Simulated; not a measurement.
**Band-structure calculation of VAu4 (part 1 of 2)**

The run: band-structure calculation of VAu4 (I4/m, 5 atoms in the cell). Method and program: DFT PBE, spin-orbit coupling, plane waves, PAW.

The structure derives from a Materials Project entry. Figures and captions count atoms from 1; the log counts them from 0 in places.

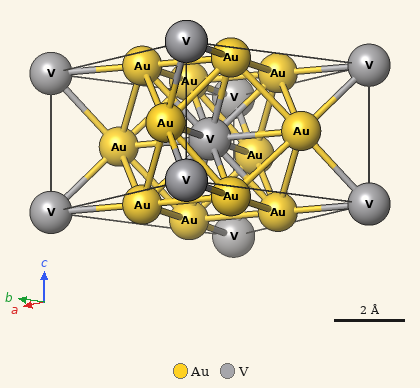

Figure 1. The input geometry (ball-and-stick view of the cell 2 times as large as that of the calculation, set on its symmetry axes, seen at an oblique angle). An atom can appear more than once, as a periodic image. Near neighbours in the periodic cell (some may lie outside the picture): Au has 9 Au at 2.83 to 2.99 Å and 3 V at 2.86 to 2.90 Å; V has 12 Au at 2.86 to 2.90 Å.

Summary

- outcome: converged
- space group (tolerance 0.01 Å): I4/m (87)
- electrons treated: 89
- free energy: −55659.8594 eV
- Fermi energy: 19.399 eV
- gap on the k-point mesh: none (metallic)
- net moment of the cell: 1.86 μB
- integrated absolute moment: 2.14 μB
- pressure: −0.05 GPa
- largest force (length of the vector): 0.001 eV/Å
- hardware: 4 threads of Arm Neoverse V2, 24 GiB of memory available, shared host
- wall time: 8.4 min (CPU time 33 min)
- peak memory: 3.5 GiB

Warnings of the run: the SCF threshold is looser than advised for the printed stress.

The input
```yaml
crystal:
  lattice:
    - [-3.2484027074, 3.2484027074, 2.0162877178]
    - [3.2484027074, -3.2484027074, 2.0162877178]
    - [3.2484027074, 3.2484027074, -2.0162877178]
  atoms:
    - { symbol: Au, position: [0.3962636398, 0.2056806015, 0.6019442414] }
    - { symbol: Au, position: [0.6037363602, 0.7943193985, 0.3980557586] }
    - { symbol: Au, position: [0.7943193985, 0.3962636398, 0.1905830383] }
    - { symbol: Au, position: [0.2056806015, 0.6037363602, 0.8094169617] }
    - { symbol: V, position: [0.0, 0.0, 0.0], spin: 1.76, spin_axis: [0.0, 0.0, 1.0] }
basis:
  ecutwfc: 420
  ecutrho_ratio: 4
kpoints:
  mp_grid: { grid: [8, 8, 8] }
  band_path:
    path:
      - [[0.0, 0.0, 0.0], [-0.5, 0.5, 0.0], [-0.5, 0.5, 0.5], [0.0, 0.0, 0.0], [-0.34631752, -0.34631752, 0.34631752]]
      - [[-0.65368248, 0.34631752, 0.65368248], [-0.5, 0.5, 0.5]]
      - [[-0.5, 0.5, 0.0], [-0.75, 0.25, 0.25], [-0.5, 0.0, 0.5], [0.0, 0.0, 0.0]]
    npoints: 10
hamiltonian:
  xc: pbe
scf:
  occupations: { method: gaussian, width: 0.05 }
  lower_state_search: "off"
  n_extra_bands: 55
output:
  forces: true
  stress: true
  eigenvalues: true
  populations: true
  dos: { projected: true, de: 0.02, nscf_kmesh: { grid: [12, 12, 12] } }
  bader: false
  write_density: true
  write_potential: true
  elf: true
  volumetric_format: npy
magnetization:
  noncollinear: true
  spin_orbit: true
checkpoint:
  read: start.run
  write: ck
  compress: false
  write_wavefunctions: false
  write_every: 100000
```

Launch command:
```bash
dft run input.yaml --threads 4 --pin off --max-ram 7168MiB --backend cpu --events-out ev --progress --plain --runs-dir out
```

What the program printed
```
Warning: output.stress: scf.convergence.dr2_threshold = 1e-7 eV (the SCF's general default) is looser than the 5e-10 eV advised for a printed stress (1e-10 eV for each atom of the cell: 5). What an SCF threshold leaves in a stress goes as its square root, and in the free energy as the threshold itself, and one threshold admits the most on a small cell: of the crystals measured, under no hybrid functional and no lock of the moments, on runs that ended without the residual-converged pass, on stresses that held no estimate of that error, the worst erred by over 100 MPa in a component at 1e-7 eV an atom and by under 5 at 1e-10. Set scf.convergence.dr2_threshold to 5e-10 eV or tighter. The threshold is an SCF's pass mark: one that does not reach it within its budget of iterations ends unconverged, or closes short of it on a stop that the run arms, and scf.convergence.dr2_threshold's page says what that costs each kind of run
Warning: checkpoint.read: spin seed differs: saved 566c847e62c8…, current 06d2b3e16dbb…; the loaded state replaces the seed-built initial guess (but the starting_ns of a DFT+U solve that opens without the state's occupation matrices), so the run may converge into the producing seed's basin, or, where the symmetry group that follows from this deck's starting moments and starting_ns does not hold the saved magnetisation, lose that magnetisation at its first build. Where atoms have moved since the state was saved, this difference can also decide whether moments are moved with them. A self-consistent run of this deck without the state starts from its starting moments and, under a DFT+U term, its starting_ns
scf.n_extra_bands = 55 over 89 filled bands (N_el = 89.0): the run solves 144 bands
Engine: dft, aarch64-unknown-linux-gnu
Pseudopotentials: kind: paw_fr
Pseudopotential: Au, paw_fr, valence charge 19, recommended cutoff 420 eV (normal), Au.paw#standard-fr
Pseudopotential: V, paw_fr, valence charge 13, recommended cutoff 420 eV (normal), V.paw#standard-fr
Functional definition: PBE
  parameter kappa = 0.804
  parameter beta = 0.06672455060314922
  exchange = pbe_x(kappa = kappa, mu = beta*pi^2/3)
  correlation = pbe_c(beta = beta)
Crystal: 5 atoms, lattice volume = 85.104 Å³
Basis set: ecut = 420 eV, 1671 PW (Γ), exchange–correlation on 72×72×72 points (8 copies of the dense FFT grid, shifted against one another)
Bands: 144, of which v1, the nominal top of the filled ones, is band 89 counted from 1 (88 counted from 0)
Symmetry: 8 space group operations
Magnetic group: BNS 87.75 (UNI 735), of the structure as read, at distance tolerance 4.4e-5 Å
k-points: 78 of 512
Projection manifold: j_resolved (fully-relativistic pseudo-atomic orbitals)
Non-local potential: Au, projectors of the file, l = 0: 3, l = 1: 4, l = 2: 4, l = 3: 2
Non-local potential: V, projectors of the file, l = 0: 3, l = 1: 4, l = 2: 6, l = 3: 2
PAW form: soft (Blöchl's): semilocal exchange-correlation on the pseudo side does not see the compensation charge
PAW one-centre angular grid: Au, 590 points (default); XC on 64 Gauss nodes
PAW one-centre angular grid: V, 590 points (default); XC on 64 Gauss nodes
Initial density: read from a saved state, or passed on in memory by an earlier SCF of this step, an earlier step, the calling program or the single point that the run made first
Starting moments: Σ|m| = 1.76 μB on 1 of 5 sites; this step starts from the density that it was given
Initial wavefunctions: pseudopotential atomic-orbital guess
Functional: x = pbe(κ = 0.804, μ = 0.2195149727645171), c = pbe(β = 0.06672455060314922)
iter 1 solved again at ethr=2.54e-7 eV; its pass at ethr=3.10e-3 eV (dr2=2.26e-4 eV) is discarded
SCF iter   1: F=—  HF=-55659.859239 eV  |F-HF|=—  |Δ(HF+E_count)|=         —  Δρ=5.43e-7  dr2=8.52e-11  dr2_m=5.78e-11  ethr=2.54e-7  |M|=1.86e0 ∫|m|=2.12e0 μB  |m|>n=0.0e0 m-floor=0.0e0 τ_xc=7.8e-3 mc-row=0.0e0  β_m=0.30  ⟨swp⟩=7.3  Hψ=78178  notcnv=0  defer=12
eigensolver tolerance schedule: the retry pair's looser diagonalisation over-reported the residual by 2653452.98 of it (diagonalisation noise at an unbounded share of the residual, at the tolerance the schedule requests for it); recorded, not acted on — ethr = c·dr2/N_el stays at c = 1.0e-1
preconditioner: auto → Kerker (q_TF=auto, 2.749 Å⁻¹)  [metal: Δε(μ)=0.002 eV  Ē_g=15.639 eV  σ=0.050 eV  W_gap=0.02  n_scr=36 (ndim 8)  ℏωp=28.2 eV  f_vac=0.000  D(μ)=3.57/eV (n_scr^D=36)]
spin=Noncollinear: Kerker preconditioning applied to the charge; magnetization (m_x, m_y, m_z) channels mix plain (no charge-response kernel on spin).
SCF iter   2: F=—  HF=-55659.859408 eV  |F-HF|=—  |Δ(HF+E_count)|=   1.69e-4  Δρ=5.10e-7  dr2=5.80e-11  dr2_m=5.10e-11  ethr=1.00e-12  |M|=1.86e0 ∫|m|=2.12e0 μB  |m|>n=0.0e0 m-floor=0.0e0 τ_xc=7.8e-3 mc-row=0.0e0  β_m=0.65  ⟨swp⟩=12.2  Hψ=68156  notcnv=0
SCF iter   3: F=-55659.859408 eV  HF=-55659.859408 eV  |F-HF|=1.46e-11  |Δ(HF+E_count)|=  1.60e-10  Δρ=3.43e-7  dr2=2.62e-11  dr2_m=2.31e-11  ethr=1.00e-12  |M|=1.86e0 ∫|m|=2.12e0 μB  |m|>n=0.0e0 m-floor=0.0e0 τ_xc=7.8e-3 mc-row=0.0e0  ⟨swp⟩=3.6  Hψ=36643  notcnv=0
SCF 1 converged in 3 iterations: F = -55659.859408 eV  dr2 = 2.62e-11
  greatest PAW one-centre occupation: 1.000 electrons in one spin orbital (limit 2), on the Au atom at site 2 (counted from 0), in its partial waves of l = 0
NSCF: frozen V_eff on 83 k-points
NSCF: frozen V_eff on 242 k-points
SCF converged after 3 iterations
Magnetization: |M| = 1.8604 μB,  M = (-0.0000, -0.0000, +1.8604) μB
Absolute magnetization: 2.1363 μB (∫|m|, with the PAW one-centre terms)
  site 0: m = (-0.0000, +0.0000, -0.0051) μB, |m| = 0.0051 μB  (R = 1.17 Å)
  site 1: m = (-0.0000, -0.0000, -0.0051) μB, |m| = 0.0051 μB  (R = 1.17 Å)
  site 2: m = (+0.0000, -0.0000, -0.0051) μB, |m| = 0.0051 μB  (R = 1.17 Å)
  site 3: m = (+0.0000, +0.0000, -0.0051) μB, |m| = 0.0051 μB  (R = 1.17 Å)
  site 4: m = (+0.0000, +0.0000, +1.7823) μB, |m| = 1.7823 μB  (R = 1.18 Å)
Free energy (F): -55659.859408 eV
Harris-Foulkes:  -55659.859408 eV  (|F-HF|=1.46e-11)
Internal energy: -55659.854949 eV  (E = F + TS)
E sigma→0 (E₀):  -55659.857178 eV
Entropy (-TS):   -0.004459 eV (-0.892 meV/atom)
Fermi energy:    19.399418 eV
--- Per-component energies (eV) ---
  E_band       = -1091.156332
  E_kinetic    = 2749.118462
  E_local      = -8023.378045  (includes V_loc(G=0)·N_el)
  E_nonlocal   = 195.486655
  E_hartree    = 3436.390548
  E_xc         = -1043.634173
  E_vxc        = -1267.835503  (∫ρ·V_xc dr)
  E_paw        = -40049.778359  (= ΣΔE_a)
  E_vpaw       = -1617.334878  (= ΣTr[D̂ρ^β])
  E_aug_tail   = 0.005727  (compensation charges beyond the density's cutoff)
  E_ewald      = -12924.065763
  E_smearing   = -0.004459  (= −TS)
  E_closure    = -0.000000  (closes the sum)
  Σ components = -55659.859408   (vs F -55659.859408, Δ=0.00e0)
--- Forces (eV/Å), atoms counted from 1 ---
  atom   1  Au    -0.00008584    -0.00049772     0.00000000
  atom   2  Au     0.00008584     0.00049772    -0.00000000
  atom   3  Au    -0.00049772     0.00008584     0.00000000
  atom   4  Au     0.00049772    -0.00008584     0.00000000
  atom   5  V      0.00000000    -0.00000000    -0.00000000
  max |Σ_I F_I| component: 6.51e-18 eV/Å
--- Stress (GPa, compression-positive) ---
       -0.052779      -0.000005       0.000000
        0.000005      -0.052779       0.000000
        0.000000      -0.000000      -0.049693
  P = ⅓ Tr σ = -0.0518 GPa (-0.518 kbar)
--- Band table (eV; the first three rows and the last of 78) ---
  k-point 0: bands = ["-86.2848", "-86.2793", "-86.2738", "-86.2727", "-86.2727", "-86.2684", "-86.2673", "-86.2673", "-50.0309", "-50.0309", "-50.0304", "-50.0303", "-50.0280", "-50.0274", "-49.9875", "-49.9870", "-45.8636", "-44.0787", "-33.5658", "-33.5646", "-33.5419", "-33.5401", "-33.5277", "-33.5235", "-33.5104", "-33.5082", "-33.4977", "-33.4956", "-33.4741", "-33.4715", "-33.3894", "-33.3888", "-33.3888", "-33.3825", "-20.0631", "-19.7901", "-19.4412", "-18.1176", "-17.8725", "-17.6677", "9.7985", "9.8540", "13.0483", "13.0511", "13.0525", "13.0634", "13.2790", "13.2917", "13.3609", "13.3710", "13.3980", "13.4122", "13.4598", "13.4785", "13.5552", "13.5944", "13.6228", "13.6345", "14.1297", "14.1321", "14.2417", "14.2594", "14.4708", "14.4725", "14.6513", "14.7003", "15.3575", "15.4353", "15.4679", "15.5143", "16.1255", "16.1412", "16.1416", "16.1419", "16.1508", "16.1602", "16.2838", "16.2889", "17.0089", "17.0391", "17.0426", "17.2110", "17.2201", "17.4643", "18.5568", "18.8682", "19.4212", "19.4642", "19.8968", "20.5702", "20.6494", "20.7288", "20.9781", "21.0397", "21.1776", "21.2404", "21.9312", "22.3734", "22.7334", "22.8629", "26.0962", "26.1037", "26.2813", "26.3561", "26.6917", "26.8351", "27.1205", "27.2064", "27.3336", "27.4906", "27.8860", "27.9323", "28.1310", "28.3509", "28.5871", "28.9561", "30.0121", "30.3717", "30.3823", "30.4746", "30.6364", "30.6419", "30.6603", "30.7481", "33.9643", "33.9894", "37.2666", "37.3330", "38.0010", "38.1116", "38.2818", "38.3425", "39.5085", "39.5374", "39.6940", "39.7101", "40.1899", "40.2174", "40.2820", "40.3588", "40.4240", "40.4570", "40.4877", "40.5030"]
```
